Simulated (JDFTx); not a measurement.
# Geometry relaxation, with input and output: BN (part 2 of 2)

The same run, continued: BN (F-43m, 2 atoms in the cell); Kohn-Sham DFT of a periodic cell, PBEsol, PseudoDojo-SR-PBEsol-0.4.1-standard, no spin polarisation (JDFTx 1.7.0 (patched build)); cutoff 1142.88 eV, 13×13×13 k-mesh, fermi-dirac of 0.05 eV. The structure derives from a Materials Project entry.

Geometry of the input (Å; fractional positions):
```
0.0000  1.8130  1.8130
1.8130  0.0000  1.8130
1.8130  1.8130  0.0000
N  0.2500  0.2500  0.2500
B  0.0000  0.0000  0.0000
```

### The program's output, continued
```
# Ionic positions in lattice coordinates:
ion N   0.250000000000000   0.250000000000000   0.250000000000000 1
ion B  -0.000000000000000  -0.000000000000000   0.000000000000000 1

# Forces in Cartesian coordinates:
force N   0.000000000000000   0.000000000000000  -0.000000000000000 1
force B  -0.000000000000000   0.000000000000000  -0.000000000000000 1

# Energy components:
   Eewald =      -13.1957839536155817
       EH =        1.7612793791831578
     Eloc =       -5.9148513877005229
      Enl =       -1.0788422777102376
      Exc =       -4.3378903760332950
 Exc_core =        0.4768941614653390
       KE =        9.3938877363468549
-------------------------------------
     Etot =      -12.8953067180642833
       TS =        0.0000000000000013
-------------------------------------
        F =      -12.8953067180642851

LatticeMinimize: Iter:   2  F: -12.895306718064285  |grad|_K:  2.076e-04  alpha:  1.000e+00  linmin: -1.000e+00

#--- Lowdin population analysis ---
# oxidation-state N -0.316
# oxidation-state B +0.341

-------- Electronic minimization -----------
Will mix electronic density at each iteration.
	FillingsUpdate:  mu: +0.527122875  nElectrons: 8.000000
	FillingsUpdate:  mu: +0.527416590  nElectrons: 8.000000
SCF: Cycle:  0   F: -12.895306833803646   dF: -4.425e-08   |Residual|: 6.059e-05   |deigs|: 1.123e-05
	FillingsUpdate:  mu: +0.527415554  nElectrons: 8.000000
SCF: Cycle:  1   F: -12.895306845501343   dF: -1.170e-08   |Residual|: 2.243e-05   |deigs|: 1.061e-05
	FillingsUpdate:  mu: +0.527414888  nElectrons: 8.000000
SCF: Cycle:  2   F: -12.895306845992142   dF: -4.908e-10   |Residual|: 1.186e-05   |deigs|: 7.338e-06
	FillingsUpdate:  mu: +0.527413835  nElectrons: 8.000000
SCF: Cycle:  3   F: -12.895306846084067   dF: -9.192e-11   |Residual|: 1.448e-06   |deigs|: 8.313e-06
	FillingsUpdate:  mu: +0.527413847  nElectrons: 8.000000
SCF: Cycle:  4   F: -12.895306846091078   dF: -7.011e-12   |Residual|: 5.475e-07   |deigs|: 8.400e-06
SCF: Converged (|Delta E|<1.000000e-10 for 2 iters).

Setting wave functions to eigenvectors of Hamiltonian
# Lattice vectors:
R =
[            0      3.40859      3.40859  ]
[      3.40859            0      3.40859  ]
[      3.40859      3.40859            0  ]
unit cell volume = 79.2054

# Strain tensor in Cartesian coordinates:
[  -0.00510341            0            0  ]
[            0  -0.00510341            0  ]
[            0            0  -0.00510341  ]

# Stress tensor in Cartesian coordinates [Eh/a0^3]:
[   5.6725e-07            0            0  ]
[            0   5.6725e-07            0  ]
[            0            0   5.6725e-07  ]

# Ionic positions in lattice coordinates:
ion N   0.250000000000000   0.250000000000000   0.250000000000000 1
ion B  -0.000000000000000  -0.000000000000000   0.000000000000000 1

# Forces in Cartesian coordinates:
force N  -0.000000000000000   0.000000000000000  -0.000000000000000 1
force B  -0.000000000000000  -0.000000000000000   0.000000000000000 1

# Energy components:
   Eewald =      -13.1977851600035798
       EH =        1.7608571078844744
     Eloc =       -5.9131582537892724
      Enl =       -1.0790913442197922
      Exc =       -4.3382426690751492
 Exc_core =        0.4768941620189950
       KE =        9.3952193110932480
-------------------------------------
     Etot =      -12.8953068460910760
       TS =        0.0000000000000013
-------------------------------------
        F =      -12.8953068460910778

LatticeMinimize: Iter:   3  F: -12.895306846091078  |grad|_K:  1.803e-05  alpha:  1.000e+00  linmin: -1.000e+00

#--- Lowdin population analysis ---
# oxidation-state N -0.316
# oxidation-state B +0.341

-------- Electronic minimization -----------
Will mix electronic density at each iteration.
	FillingsUpdate:  mu: +0.527413847  nElectrons: 8.000000
	FillingsUpdate:  mu: +0.527437923  nElectrons: 8.000000
SCF: Cycle:  0   F: -12.895306846763168   dF: -8.031e-11   |Residual|: 3.952e-06   |deigs|: 6.411e-06
	FillingsUpdate:  mu: +0.527437856  nElectrons: 8.000000
SCF: Cycle:  1   F: -12.895306847070342   dF: -3.072e-10   |Residual|: 1.785e-06   |deigs|: 1.443e-05
	FillingsUpdate:  mu: +0.527437791  nElectrons: 8.000000
SCF: Cycle:  2   F: -12.895306847070968   dF: -6.253e-13   |Residual|: 1.092e-06   |deigs|: 7.024e-06
	FillingsUpdate:  mu: +0.527437690  nElectrons: 8.000000
SCF: Cycle:  3   F: -12.895306847071442   dF: -4.743e-13   |Residual|: 1.232e-07   |deigs|: 2.201e-05
SCF: Converged (|Delta E|<1.000000e-10 for 2 iters).

Setting wave functions to eigenvectors of Hamiltonian
# Lattice vectors:
R =
[            0      3.40855      3.40855  ]
[      3.40855            0      3.40855  ]
[      3.40855      3.40855            0  ]
unit cell volume = 79.2024

# Strain tensor in Cartesian coordinates:
[  -0.00511582            0            0  ]
[            0  -0.00511582            0  ]
[            0            0  -0.00511582  ]

# Stress tensor in Cartesian coordinates [Eh/a0^3]:
[  8.74916e-08            0            0  ]
[            0  8.74916e-08            0  ]
[            0            0  8.74916e-08  ]

# Ionic positions in lattice coordinates:
ion N   0.250000000000000   0.250000000000000   0.250000000000000 1
ion B  -0.000000000000000  -0.000000000000000   0.000000000000000 1

# Forces in Cartesian coordinates:
force N  -0.000000000000000  -0.000000000000000  -0.000000000000000 1
force B  -0.000000000000000  -0.000000000000000   0.000000000000000 1

# Energy components:
   Eewald =      -13.1979496836583863
       EH =        1.7608224938581991
     Eloc =       -5.9130191521067399
      Enl =       -1.0791119041918749
      Exc =       -4.3382716578647491
 Exc_core =        0.4768941620581659
       KE =        9.3953288948339466
-------------------------------------
     Etot =      -12.8953068470714403
       TS =        0.0000000000000013
-------------------------------------
        F =      -12.8953068470714420

LatticeMinimize: Iter:   4  F: -12.895306847071442  |grad|_K:  2.781e-06  alpha:  1.000e+00  linmin: -1.000e+00

#--- Lowdin population analysis ---
# oxidation-state N -0.316
# oxidation-state B +0.341

-------- Electronic minimization -----------
Will mix electronic density at each iteration.
	FillingsUpdate:  mu: +0.527437690  nElectrons: 8.000000
	FillingsUpdate:  mu: +0.527441325  nElectrons: 8.000000
SCF: Cycle:  0   F: -12.895306847086353   dF: -1.865e-12   |Residual|: 5.647e-07   |deigs|: 1.018e-05
	FillingsUpdate:  mu: +0.527441314  nElectrons: 8.000000
SCF: Cycle:  1   F: -12.895306847093176   dF: -6.823e-12   |Residual|: 2.495e-07   |deigs|: 1.428e-05
SCF: Converged (|Delta E|<1.000000e-10 for 2 iters).

Setting wave functions to eigenvectors of Hamiltonian
# Lattice vectors:
R =
[            0      3.40854      3.40854  ]
[      3.40854            0      3.40854  ]
[      3.40854      3.40854            0  ]
unit cell volume = 79.2019

# Strain tensor in Cartesian coordinates:
[  -0.00511768            0            0  ]
[            0  -0.00511768            0  ]
[            0            0  -0.00511768  ]

# Stress tensor in Cartesian coordinates [Eh/a0^3]:
[  7.58384e-09            0            0  ]
[            0  7.58384e-09            0  ]
[            0            0  7.58384e-09  ]

# Ionic positions in lattice coordinates:
ion N   0.250000000000000   0.250000000000000   0.250000000000000 1
ion B   0.000000000000000  -0.000000000000000   0.000000000000000 1

# Forces in Cartesian coordinates:
force N   0.000000000000000  -0.000000000000000   0.000000000000000 1
force B  -0.000000000000000   0.000000000000000  -0.000000000000000 1

# Energy components:
   Eewald =      -13.1979744345093071
       EH =        1.7608172119653982
     Eloc =       -5.9129980756225118
      Enl =       -1.0791149921707588
      Exc =       -4.3382759908231483
 Exc_core =        0.4768941620639718
       KE =        9.3953452720031834
-------------------------------------
     Etot =      -12.8953068470931740
       TS =        0.0000000000000013
-------------------------------------
        F =      -12.8953068470931758

LatticeMinimize: Iter:   5  F: -12.895306847093176  |grad|_K:  2.410e-07  alpha:  1.000e+00  linmin: -1.000e+00
LatticeMinimize: Converged (|Delta F|<1.000000e-07 for 2 iters).

#--- Lowdin population analysis ---
# oxidation-state N -0.316
# oxidation-state B +0.341

Dumping 'run.eigStats' ...
	eMin: -0.333878 at state 0 ( [ +0.000000 +0.000000 +0.000000 ] spin 0 )
	HOMO: +0.412647 at state 0 ( [ +0.000000 +0.000000 +0.000000 ] spin 0 )
	mu  : +0.527441
	LUMO: +0.575285 at state 47 ( [ +0.000000 +0.461538 +0.461538 ] spin 0 )
	eMax: +1.317277 at state 0 ( [ +0.000000 +0.000000 +0.000000 ] spin 0 )
	HOMO-LUMO gap: +0.162639
	Optical gap  : +0.325503 at state 0 ( [ +0.000000 +0.000000 +0.000000 ] spin 0 )
Done!
```

### Trajectory as extended XYZ (Å, eV, eV/Å), 6 frames, from step=0 to step=5
```
2
Lattice="0.0000 1.8130 1.8130 1.8130 0.0000 1.8130 1.8130 1.8130 0.0000" Properties=species:S:1:pos:R:3:forces:R:3 step=0 energy=-350.89586
N     0.9065    0.9065    0.9065    0.0000   0.0000   0.0000
B     0.0000    0.0000    0.0000    0.0000   0.0000   0.0000
2
Lattice="0.0000 1.8115 1.8115 1.8115 0.0000 1.8115 1.8115 1.8115 0.0000" Properties=species:S:1:pos:R:3:forces:R:3 step=1 energy=-350.89686
N     0.9057    0.9057    0.9057    0.0000   0.0000   0.0000
B     0.0000    0.0000    0.0000    0.0000   0.0000   0.0000
2
Lattice="0.0000 1.8040 1.8040 1.8040 0.0000 1.8040 1.8040 1.8040 0.0000" Properties=species:S:1:pos:R:3:forces:R:3 step=2 energy=-350.89917
N     0.9020    0.9020    0.9020    0.0000   0.0000   0.0000
B     0.0000    0.0000    0.0000    0.0000   0.0000   0.0000
2
Lattice="0.0000 1.8037 1.8037 1.8037 0.0000 1.8037 1.8037 1.8037 0.0000" Properties=species:S:1:pos:R:3:forces:R:3 step=3 energy=-350.89918
N     0.9019    0.9019    0.9019    0.0000   0.0000   0.0000
B     0.0000    0.0000    0.0000    0.0000   0.0000   0.0000
2
Lattice="0.0000 1.8037 1.8037 1.8037 0.0000 1.8037 1.8037 1.8037 0.0000" Properties=species:S:1:pos:R:3:forces:R:3 step=4 energy=-350.89918
N     0.9019    0.9019    0.9019    0.0000   0.0000   0.0000
B     0.0000    0.0000    0.0000    0.0000   0.0000   0.0000
2
Lattice="0.0000 1.8037 1.8037 1.8037 0.0000 1.8037 1.8037 1.8037 0.0000" Properties=species:S:1:pos:R:3:forces:R:3 step=5 energy=-350.89918
N     0.9019    0.9019    0.9019    0.0000   0.0000   0.0000
B     0.0000    0.0000    0.0000    0.0000   0.0000   0.0000
```

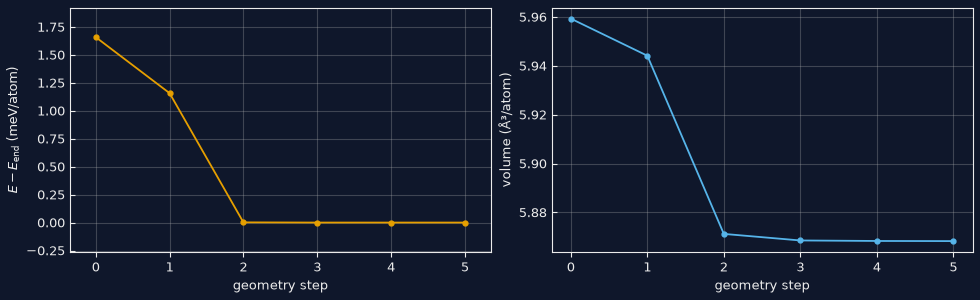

Fig. 1: Progress of the relaxation, step by step (steps are counted from 0).

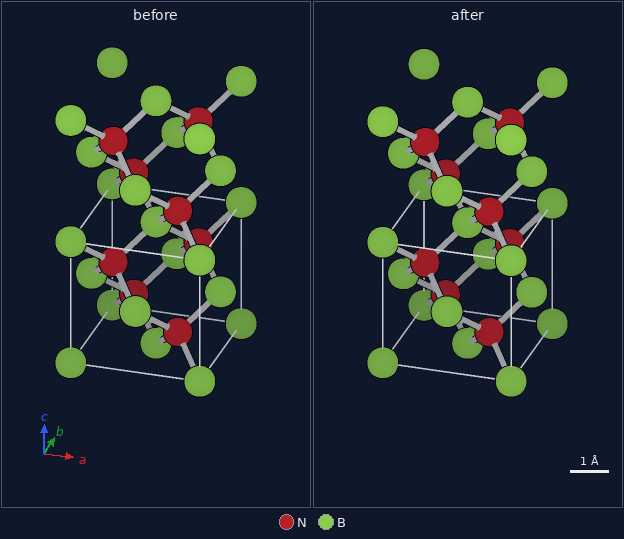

Fig. 2: Before (left) and after (right) the relaxation, at one scale (ball-and-stick view of the cell 4 times as large as that of the calculation, set on its symmetry axes, repeated 1 × 1 × 2, seen at an oblique angle). After 5 geometry steps the energy has fallen by 1.7 meV per atom. All forces vanish by symmetry, so only the cell relaxes. No atom moves by more than 0.005 Å relative to the cell. The volume changes by −1.5 %, with a = b = c 3.626 → 3.607 Å (−0.5 %). Among the contacts that change: N1–B2 1.570 → 1.562 Å. The space group stays F-43m (No. 216). (Atoms are counted from 1 in the order of the input.)

### Key numbers

```tsv
quantity	value
outcome	converged
space group (tolerance 0.01 Å)	F-43m (216)
electrons treated	8
free energy	−350.8992 eV
gap on the k-point mesh	4.43 eV
pressure	0.00 GPa
final volume	11.74 Å³
largest force (length of the vector) at the end	under 0.001 eV/Å
final cell	a = 2.551 Å, b = 2.551 Å, c = 2.551 Å, α = 60.00°, β = 60.00°, γ = 60.00°
```

Hardware: one thread of Intel Xeon Platinum 8488C (Sapphire Rapids). The host was shared with other jobs.
